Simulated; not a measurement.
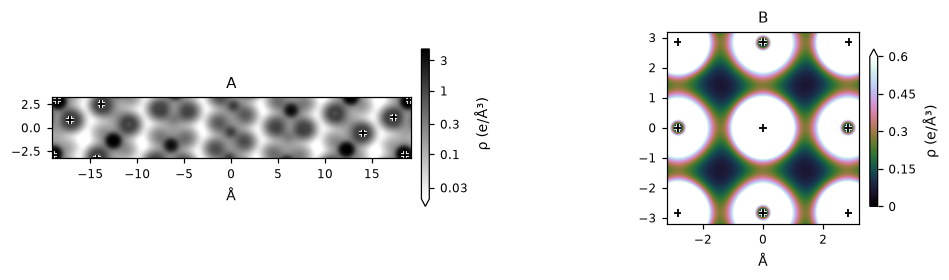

The valence pseudo-density of 2 systems, each on a plane through atoms (crosses mark nuclei in the plane).

Theory: DFT PBE+D3(BJ), scalar-relativistic, plane waves, PAW.

System 1: PbS, the (100) plane of the conventional cell. Space group Fm-3m; a structure from a database of computed crystals, not necessarily the ambient phase; changed on purpose from its base cell (volume × 0.88, shape and atoms relaxed); computed pressure about 10 GPa in this cell.

```
CELL_PARAMETERS angstrom
4.02013 -2.32102 3.28498
0.00000 4.64204 3.28498
-4.02013 -2.32102 3.28498
ATOMIC_POSITIONS crystal
Pb 0.00000 0.00000 0.50000
Pb 0.50000 0.00000 0.00000
Pb 0.00000 0.50000 0.00000
Pb 0.50000 0.50000 0.50000
S 0.49962 0.49962 0.99962
S 0.99962 0.49962 0.49962
S 0.49962 0.99962 0.49962
S 0.99962 0.99962 0.99962
```

System 2: TaS$_{2}$, the (111) plane of the conventional cell. Space group R3m; a cell that goes back to a database of computed crystals (as listed there, or changed since), not necessarily the ambient phase.

```yaml
crystal:
  lattice:
    - [3.35982, 0.00000, 0.00000]
    - [-1.67991, 2.90969, 0.00000]
    - [0.00000, 0.00000, 37.40130]
  atoms:
    - { symbol: Ta, position: [0.00000, 0.00000, 0.08311] }
    - { symbol: Ta, position: [0.66667, 0.33333, 0.41644] }
    - { symbol: Ta, position: [0.33333, 0.66667, 0.74978] }
    - { symbol: Ta, position: [0.66667, 0.33333, 0.25044] }
    - { symbol: Ta, position: [0.33333, 0.66667, 0.58377] }
    - { symbol: Ta, position: [0.00000, 0.00000, 0.91711] }
    - { symbol: S, position: [0.33333, 0.66667, 0.04240] }
    - { symbol: S, position: [0.00000, 0.00000, 0.37573] }
    - { symbol: S, position: [0.66667, 0.33333, 0.70906] }
    - { symbol: S, position: [0.33333, 0.66667, 0.20917] }
    - { symbol: S, position: [0.00000, 0.00000, 0.54251] }
    - { symbol: S, position: [0.66667, 0.33333, 0.87584] }
    - { symbol: S, position: [0.66667, 0.33333, 0.12387] }
    - { symbol: S, position: [0.33333, 0.66667, 0.45720] }
    - { symbol: S, position: [0.00000, 0.00000, 0.79054] }
    - { symbol: S, position: [0.33333, 0.66667, 0.29168] }
    - { symbol: S, position: [0.00000, 0.00000, 0.62501] }
    - { symbol: S, position: [0.66667, 0.33333, 0.95834] }
```

Question: Which map belongs to which system?

Answer: Panel A is system 2, TaS$_{2}$: the plane holds Ta and S. Ta–S (2.48 Å): ρ is about 0.53 e/Å³ halfway. Panel B is system 1, PbS: the plane holds Pb and S. Pb–S (2.85 Å): ρ at the midpoint is about 0.28 e/Å³.

Wall-clock times: PBE+D3(BJ) fixed-volume relaxation (2 atoms), 27 s on one thread of Arm Neoverse V2; PBE+D3(BJ) single point (6 atoms), 1.7 min on one thread of Arm Neoverse V1. Launch command: `dft run input.yaml --threads 1 --pin off --max-ram 2560MiB --backend cpu --events-out ev --progress --plain --runs-dir out`. Each time covers all that its run computed. The hosts were shared with other jobs. The program was a development build.
